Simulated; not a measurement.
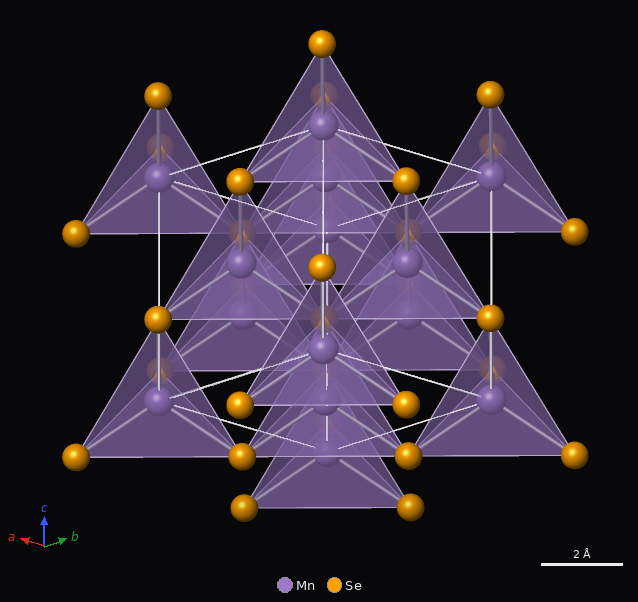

An orthographic polyhedral view of the structure, from a general direction. One conventional unit cell is framed, with atoms on its boundary repeated. A few atoms beyond the faces are included. Cell: a = 5.820 Å, b = 5.820 Å, c = 5.820 Å, α = 90.00°, β = 90.00°, γ = 90.00°.

The formula is MnSe. The structure has F-43m (No. 216) symmetry and a face-centred cubic lattice. Its structure type: zinc blende (sphalerite type). The cell has 8 atoms, namely 4 Mn, 4 Se. The polyhedra are MnSe4 tetrahedra; they share corners. Mn is coordinated by four Se in a tetrahedral arrangement at about 2.5 Å. The Se atoms are each bonded to four Mn in a tetrahedral arrangement at about 2.5 Å. The bonds build a three-dimensional framework.

Provenance: a structure as deposited in the Crystallography Open Database. Earlier steps of the study, as a rule a relaxation of our own, may have changed the cell and positions, so they can lie some per cent off the listed ones. It went into a calculation with the program.

Cost: the PBEsol single point behind this (2 atoms in its input) took 47 s of wall time on one thread of Arm Neoverse V1, with a peak memory of 0.56 GiB. The host was shared, so the time is rough. The program was a development build.
